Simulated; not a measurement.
## Run report: GaP, geometry relaxation (part 1 of 2)

- system: GaP (F-43m, 2 atoms in the cell)
- method: DFT PBE, scalar-relativistic, plane waves, PAW, no spin polarisation

The structure derives from an entry of the Crystallography Open Database. It belongs to a series of runs on one base structure; here: relaxed at 35 GPa. Figures and captions count atoms from 1; the log counts them from 0 in places.

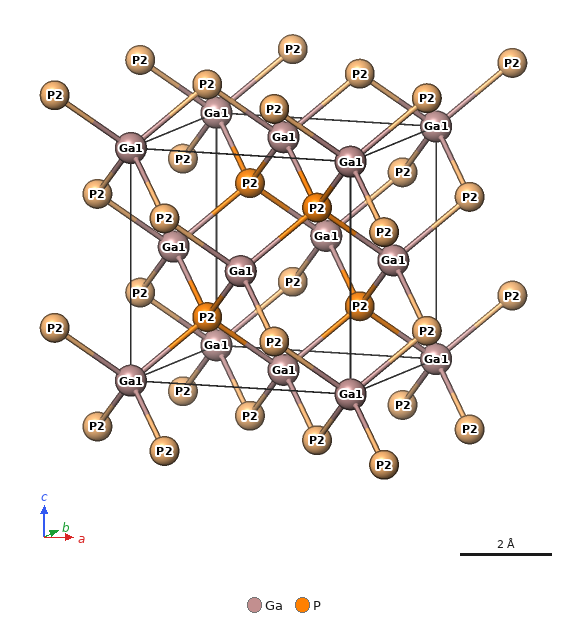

The structure as given in the input (ball-and-stick view of the cell 4 times as large as that of the calculation, set on its symmetry axes, seen slightly off an axis; neighbours outside the cell are drawn fainter; atoms are numbered from 1 in the order of the input).

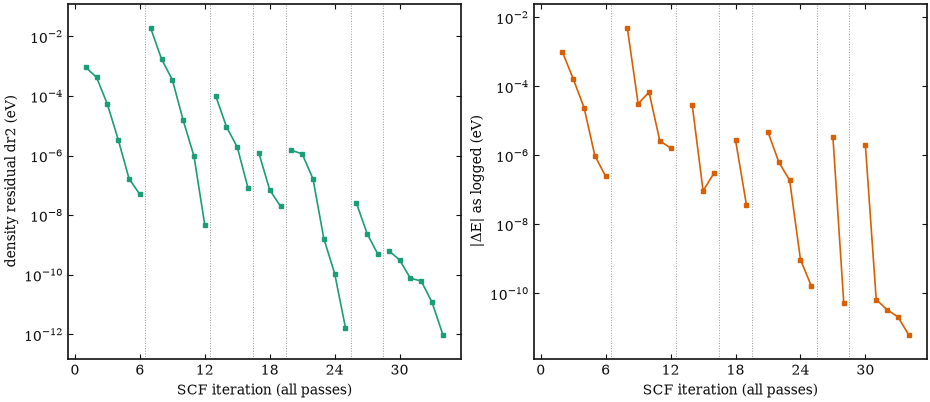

Convergence of the self-consistent field: density residual dr2 and size of the energy change against the SCF iteration. The dotted lines part the SCF passes of the relaxation: geometry steps, rejected trials and re-solves on a re-selected basis. The 7 passes take 3 to 6 iterations each, 34 in all.

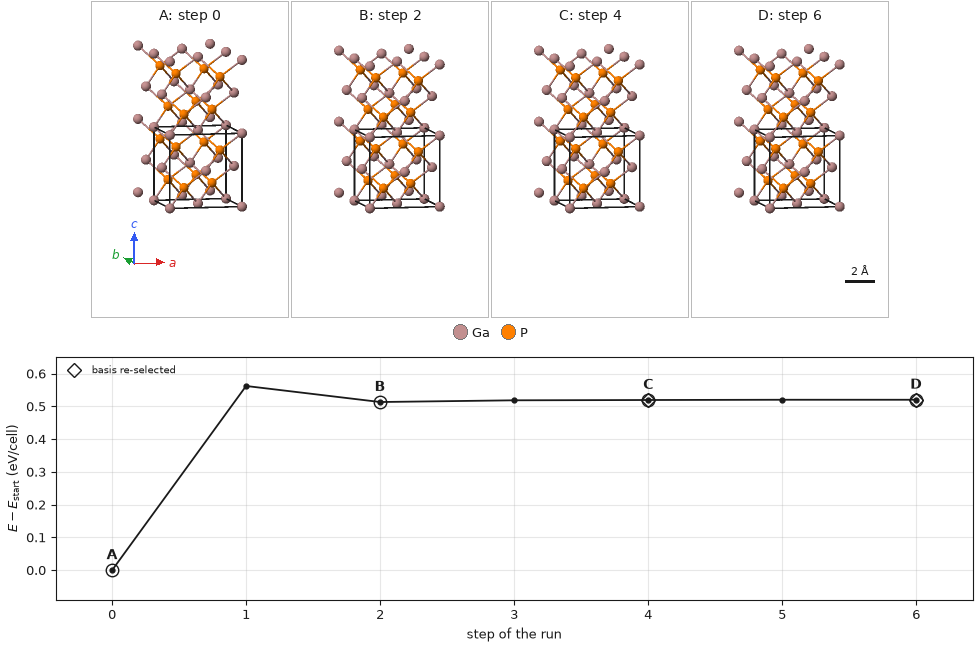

Frames of the relaxation (ball-and-stick view of the cell 4 times as large as that of the calculation, set on its symmetry axes, repeated 1 × 2 × 2, seen slightly off an axis) above the curves, on which the letters mark them (the first geometry is step 0 here and step 1 in the log).

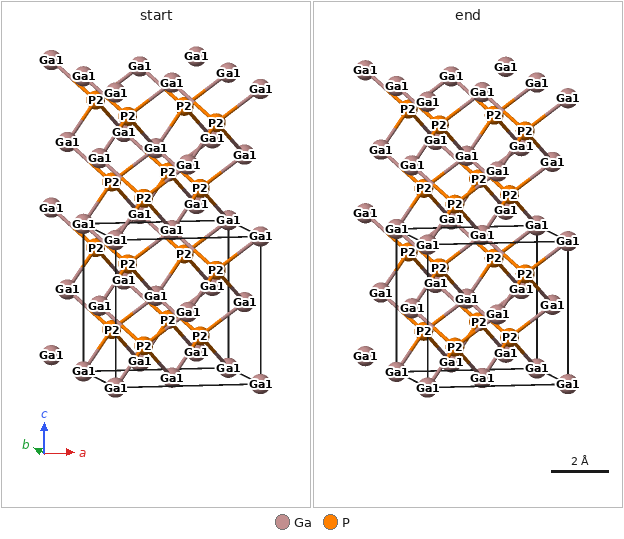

Before (left) and after (right) the relaxation, at one scale (ball-and-stick view of the cell 4 times as large as that of the calculation, set on its symmetry axes, repeated 1 × 2 × 2, seen slightly off an axis). No atom moves by more than 0.005 Å relative to the cell. The volume changes by −9.1 %, with a = b = c 5.215 → 5.052 Å (−3.1 %). Among the contacts that change: Ga1–P2 2.258 → 2.188 Å. The space group stays F-43m (No. 216). Over 4 geometry steps the energy rises by 0.520 eV per cell of the calculation. With the target pressure of 35 GPa, the enthalpy E + pV changes by −0.183 eV per cell of the calculation. All forces vanish by symmetry, so only the cell relaxes. Pressure: 17.99 GPa at the start and 35.00 GPa at the end. 1 further SCF at an unchanged geometry re-selected the plane-wave basis for the new cell. The energy change given includes the shifts at the re-selections in mid-walk, which come without any move. A last SCF at the same geometry on a re-selected plane-wave basis shifts the energy by next to nothing (0.0 meV per cell of the calculation). (Atoms are counted from 1 in the order of the input.)

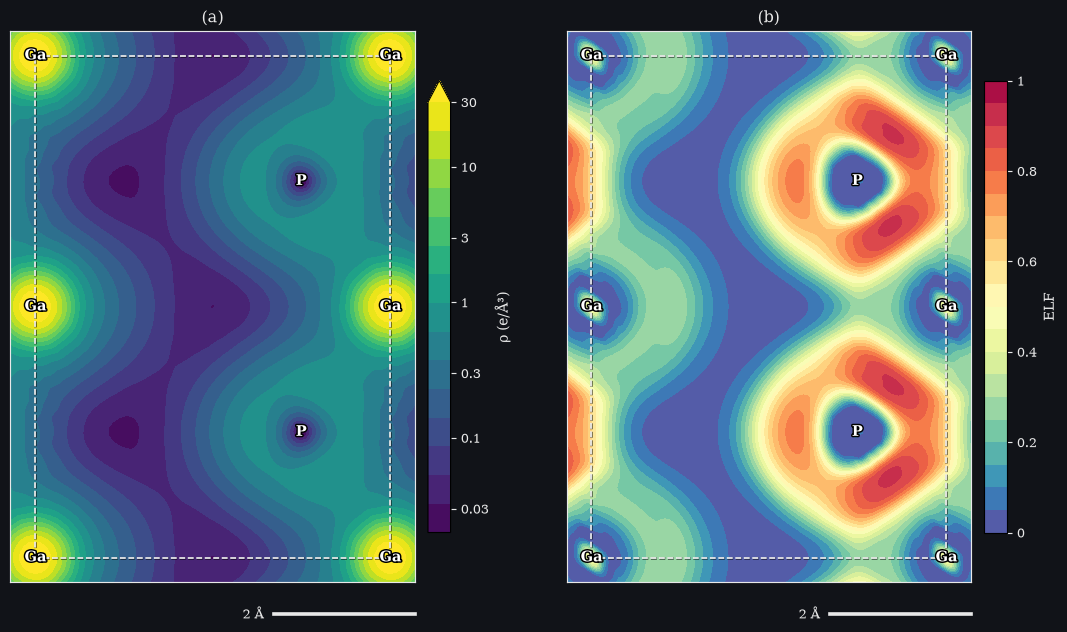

(a) valence electron density; (b) ELF on the (011) plane of the conventional cell. The section cuts through Ga and P sites. Ga–P (2.19 Å): ρ is about 0.72 e/Å³ halfway; the ELF is about 0.75 at the midpoint. Away from the nuclei the density in this plane falls to 0.03 e/Å³ at its lowest. The strong features right at Ga lie inside the PAW spheres (semicore, d or f shells) and say nothing about bonding. In a PAW calculation such maps are meaningful between the atoms, not at the nuclei.

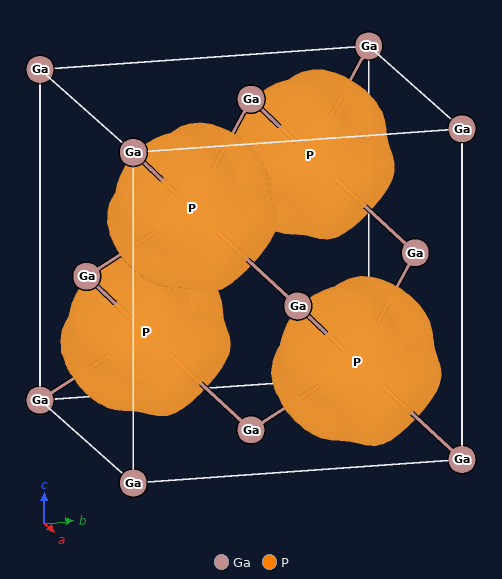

Isosurface of the ELF at 0.65 (orange), seen slightly off an axis. Core shells and regions of very low density are left out. Sticks mark near contacts. The outline is the cell set on symmetry axes. Values along some short contacts: Ga–P (2.19 Å): the ELF is about 0.75 at the midpoint.

The input and output of the run follow.

Input:
```yaml
crystal:
  lattice:
    - [0.0, 2.6074543209, 2.6074543209]
    - [2.6074543209, 0.0, 2.6074543209]
    - [2.6074543209, 2.6074543209, 0.0]
  atoms:
    - { symbol: Ga, position: [0.0, 0.0, 0.0] }
    - { symbol: P, position: [0.75, 0.75, 0.75] }
basis:
  ecutwfc: 420
kpoints:
  mp_grid: { grid: [10, 10, 10] }
hamiltonian:
  xc: pbe
scf:
  occupations: { method: fixed }
output:
  forces: true
  stress: true
  eigenvalues: true
  write_density: true
  write_potential: true
  elf: true
  volumetric_format: npy
relax:
  adjacent_minimum: "off"
  f_tol: 0.001
  max_steps: 60
  cell: { stress_tol: 0.02, p_target: 35.0 }
```

Launch command:
```bash
dft run input.yaml --threads 1 --pin off --max-ram 3072MiB --backend cpu --events-out ev --progress --plain --runs-dir out
```

Log:
```
Engine: dft, x86_64-unknown-linux-gnu
Pseudopotentials: kind: paw
Pseudopotential: Ga, paw, valence charge 13, recommended cutoff 420 eV (normal), Ga.paw
Pseudopotential: P, paw, valence charge 5, recommended cutoff 420 eV (normal), P.paw
Functional definition: PBE
  parameter kappa = 0.804
  parameter beta = 0.06672455060314922
  exchange = pbe_x(kappa = kappa, mu = beta*pi^2/3)
  correlation = pbe_c(beta = beta)
Crystal: 2 atoms, lattice volume = 35.455 Å³
Basis set: ecut = 420 eV, 701 PW (Γ), exchange–correlation on 50×50×50 points (8 copies of the dense FFT grid, shifted against one another)
Bands: 13, of which v1, the nominal top of the filled ones, is band 9 counted from 1 (8 counted from 0)
Symmetry: 24 space group operations
Space group: F-43m (ITA 216), of the structure as read, at distance tolerance 3.3e-5 Å
k-points: 47 of 1000 (time reversal used)
Non-local potential: Ga, projectors of the file, l = 0: 2, l = 1: 2, l = 2: 3, l = 3: 1
Non-local potential: P, projectors of the file, l = 0: 2, l = 1: 2, l = 2: 2
PAW form: soft (Blöchl's): semilocal exchange-correlation on the pseudo side does not see the compensation charge
PAW one-centre angular grid: Ga, 590 points (default); XC on 64 Gauss nodes
PAW one-centre angular grid: P, 110 points (default); XC on 64 Gauss nodes
Initial density: superposition of atomic densities (neutral atoms: chi_scale 0, normalization atom), corrected by the library's trained network
Initial wavefunctions: pseudopotential atomic-orbital guess
Functional: x = pbe(κ = 0.804, μ = 0.2195149727645171), c = pbe(β = 0.06672455060314922)
SCF iter   1: F=—  HF=-4539.256254 eV  |F-HF|=—  |Δ(HF+E_count)|=         —  Δρ=1.41e-3  dr2=9.19e-4  ethr=1.77e-3  ⟨swp⟩=5.2  Hψ=3299  notcnv=0  defer=86
preconditioner: auto → none  [insulator: Δε(μ)=1.330 eV  Ē_g=16.116 eV  n_scr=14 (ndim 8)  ℏωp=26.5 eV  f_vac=0.003  ε∞_Penn≈3.7]
SCF iter   2: F=—  HF=-4539.255251 eV  |F-HF|=—  |Δ(HF+E_count)|=   1.00e-3  Δρ=1.53e-3  dr2=4.21e-4  ethr=5.11e-6  ⟨swp⟩=2.8  Hψ=1595  notcnv=0  defer=90
SCF iter   3: F=—  HF=-4539.255087 eV  |F-HF|=—  |Δ(HF+E_count)|=   1.64e-4  Δρ=5.77e-4  dr2=5.31e-5  ethr=2.34e-6  ⟨swp⟩=2.0  Hψ=1148  notcnv=0  defer=85
SCF iter   4: F=—  HF=-4539.255111 eV  |F-HF|=—  |Δ(HF+E_count)|=   2.42e-5  Δρ=1.20e-4  dr2=3.43e-6  ethr=2.95e-7  ⟨swp⟩=2.0  Hψ=1113  notcnv=0  defer=77
SCF iter   5: F=—  HF=-4539.255110 eV  |F-HF|=—  |Δ(HF+E_count)|=   9.76e-7  Δρ=2.23e-5  dr2=1.69e-7  ethr=1.90e-8  ⟨swp⟩=2.0  Hψ=1007  notcnv=0  defer=76
SCF iter   6: F=-4539.255110 eV  HF=-4539.255110 eV  |F-HF|=4.90e-8  |Δ(HF+E_count)|=   2.46e-7  Δρ=1.76e-5  dr2=4.98e-8  ethr=5.56e-10  ⟨swp⟩=13.2  Hψ=5062  notcnv=0
SCF 1 converged in 6 iterations: F = -4539.255110 eV  dr2 = 4.98e-8
  greatest PAW one-centre occupation: 0.994 electrons in one spin orbital (limit 2), on the Ga atom at site 0 (counted from 0), in its partial waves of l = 2
relax step   1: F+E_penalty+E_count = -4539.25511042 eV  Δ(F+E_penalty+E_count) = +0.000e0 eV  max|allowed force component| = 2.405e-16 eV/Å  Δτ_max = 0.0000 Å  P = +17.988 GPa  Ω = 35.455 Å³  (6 SCF iters, dr2 threshold 1.00e-7 eV, accepted)
Crystal: 2 atoms, lattice volume = 32.040 Å³
Basis set: ecut = 420 eV, 609 PW (Γ), exchange–correlation on 50×50×50 points (8 copies of the dense FFT grid, shifted against one another)
Initial density: handed on by an earlier stage of this run
Initial wavefunctions: those handed on with the density
iter 1 solved again at ethr=1.06e-4 eV; its pass at ethr=3.10e-3 eV (dr2=1.91e-2 eV) is discarded
SCF iter   1: F=—  HF=-4538.697649 eV  |F-HF|=—  |Δ(HF+E_count)|=         —  Δρ=7.32e-3  dr2=1.90e-2  ethr=1.06e-4  ⟨swp⟩=1.7  Hψ=3933  notcnv=0  defer=86
preconditioner: auto → none  [insulator: Δε(μ)=1.112 eV  Ē_g=16.575 eV  n_scr=8 (ndim 8)  ℏωp=27.8 eV  f_vac=0.000  ε∞_Penn≈3.8]
SCF iter   2: F=—  HF=-4538.692764 eV  |F-HF|=—  |Δ(HF+E_count)|=   4.89e-3  Δρ=2.49e-3  dr2=1.75e-3  ethr=1.06e-4  ⟨swp⟩=2.4  Hψ=921  notcnv=0  defer=90
SCF iter   3: F=—  HF=-4538.692795 eV  |F-HF|=—  |Δ(HF+E_count)|=   3.12e-5  Δρ=1.35e-3  dr2=3.51e-4  ethr=9.74e-6  ⟨swp⟩=2.6  Hψ=1181  notcnv=0  defer=93
SCF iter   4: F=—  HF=-4538.692726 eV  |F-HF|=—  |Δ(HF+E_count)|=   6.87e-5  Δρ=2.47e-4  dr2=1.55e-5  ethr=1.95e-6  ⟨swp⟩=2.0  Hψ=1139  notcnv=0  defer=87
SCF iter   5: F=—  HF=-4538.692729 eV  |F-HF|=—  |Δ(HF+E_count)|=   2.65e-6  Δρ=7.51e-5  dr2=9.64e-7  ethr=8.59e-8  ⟨swp⟩=2.0  Hψ=1032  notcnv=0  defer=60
SCF iter   6: F=-4538.692730 eV  HF=-4538.692730 eV  |F-HF|=6.70e-9  |Δ(HF+E_count)|=   1.64e-6  Δρ=4.59e-6  dr2=4.68e-9  ethr=1.11e-9  ⟨swp⟩=13.7  Hψ=5333  notcnv=0
SCF 2 converged in 6 iterations: F = -4538.692730 eV  dr2 = 4.68e-9
relax step   2: F+E_penalty+E_count = -4538.69273031 eV  Δ(F+E_penalty+E_count) = +5.624e-1 eV  max|allowed force component| = 1.527e-16 eV/Å  Δτ_max = 0.0000 Å  P = +36.302 GPa  Ω = 32.040 Å³  energy of the carried Pulay correction = +1.223e-3 eV  (6 SCF iters, dr2 threshold 2.00e-7 eV, accepted)
Crystal: 2 atoms, lattice volume = 32.261 Å³
iter 1 solved again at ethr=6.44e-7 eV; its pass at ethr=3.10e-3 eV (dr2=1.16e-4 eV) is discarded
SCF iter   1: F=—  HF=-4538.741717 eV  |F-HF|=—  |Δ(HF+E_count)|=         —  Δρ=5.50e-4  dr2=1.04e-4  ethr=6.44e-7  ⟨swp⟩=2.3  Hψ=3638  notcnv=0  defer=86
preconditioner: auto → none  [insulator: Δε(μ)=1.073 eV  Ē_g=16.594 eV  n_scr=8 (ndim 8)  ℏωp=27.7 eV  f_vac=0.000  ε∞_Penn≈3.8]
SCF iter   2: F=—  HF=-4538.741689 eV  |F-HF|=—  |Δ(HF+E_count)|=   2.81e-5  Δρ=1.82e-4  dr2=9.36e-6  ethr=5.77e-7  ⟨swp⟩=2.0  Hψ=788  notcnv=0  defer=86
SCF iter   3: F=—  HF=-4538.741689 eV  |F-HF|=—  |Δ(HF+E_count)|=   9.35e-8  Δρ=1.00e-4  dr2=1.94e-6  ethr=5.20e-8  ⟨swp⟩=2.0  Hψ=1002  notcnv=0  defer=86
SCF iter   4: F=-4538.741689 eV  HF=-4538.741689 eV  |F-HF|=3.42e-8  |Δ(HF+E_count)|=   3.06e-7  Δρ=1.80e-5  dr2=8.04e-8  ethr=1.11e-9  ⟨swp⟩=12.4  Hψ=5749  notcnv=0
SCF 3 converged in 4 iterations: F = -4538.741689 eV  dr2 = 8.04e-8
```

Run time: the PBE cell relaxation behind this (2 atoms in its input) took 37 s (wall time) on one thread of Intel Xeon Platinum 8259CL (Skylake/Cascade Lake), with a peak memory of 0.39 GiB. The host was shared, so the time is rough. The program was a development build.
